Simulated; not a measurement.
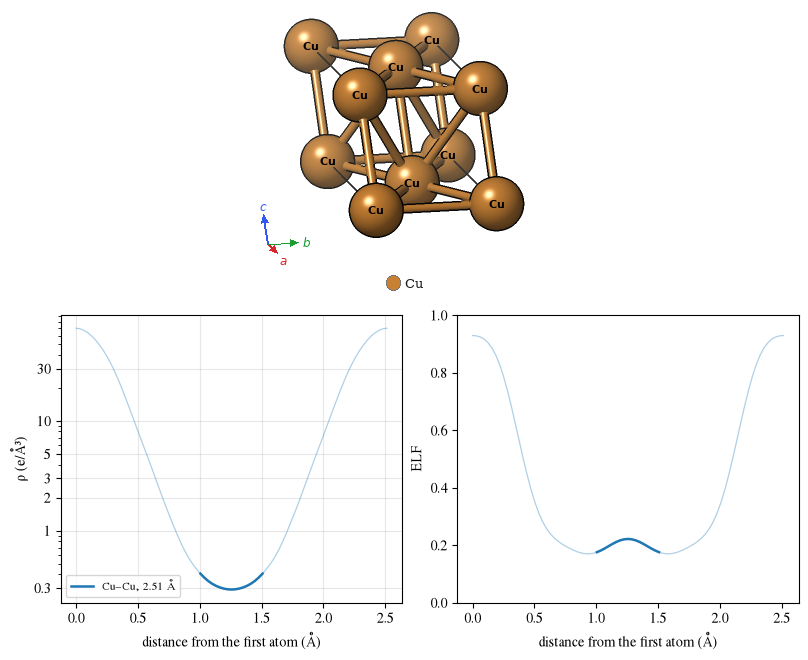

Cu. Valence electron density and electron localisation function along straight lines between neighbouring atoms. Thin, pale parts lie inside the atomic spheres. The structure is drawn too.

Space group C2/m (the run itself found P-1).

Computed with Kohn-Sham DFT of a periodic cell, PBEsol, built-in PAW.

The density is the valence pseudo-density of a PAW calculation; it isn't the true density close to the nuclei.

The calculation's input:

```
crystal:
  lattice:
    - [-0.00442558, 1.78843077, 1.83853466]
    - [1.82290694, -0.01748676, 1.85159583]
    - [1.78281821, 1.76140322, 0.02260197]
  atoms:
    - { symbol: Cu, position: [0.0, 0.0, 0.0] }
hamiltonian:
  xc: pbesol
  pseudopotentials: { kind: paw }
kpoints:
  mp_grid: { grid: [13, 12, 13] }
scf:
  occupations: { method: fermi_dirac, width: 0.05 }
output:
  forces: true
  stress: true
  eigenvalues: true
  write_density: true
  write_potential: true
  elf: true
  volumetric_format: npy
relax:
  f_tol: 0.01
  max_steps: 40
  cell: { stress_tol: 0.05 }
```

Launched as:

```sh
dft run input.yaml --threads 2 --pin off --max-ram 5632MiB --backend cpu --events-out ev --progress --plain --runs-dir out
```

Below, planes, directions and counts refer to the conventional cell (a = 4.35 Å, b = 2.51 Å, c = 2.53 Å, α = 90.00°, β = 125.21°, γ = 90.00°).

The fields are those of the run's last geometry, not of the input's.

What can be read from the curves?

Cu–Cu (2.51 Å): ρ is about 0.29 e/Å³ halfway; the ELF is about 0.20 at the midpoint; no localised pair shows between them.

Timing: the PBEsol cell relaxation behind this needed 36 s (wall time) on 2 threads of Arm Neoverse V2, with a peak memory of 0.48 GiB. The host was shared, and the program was a development build.
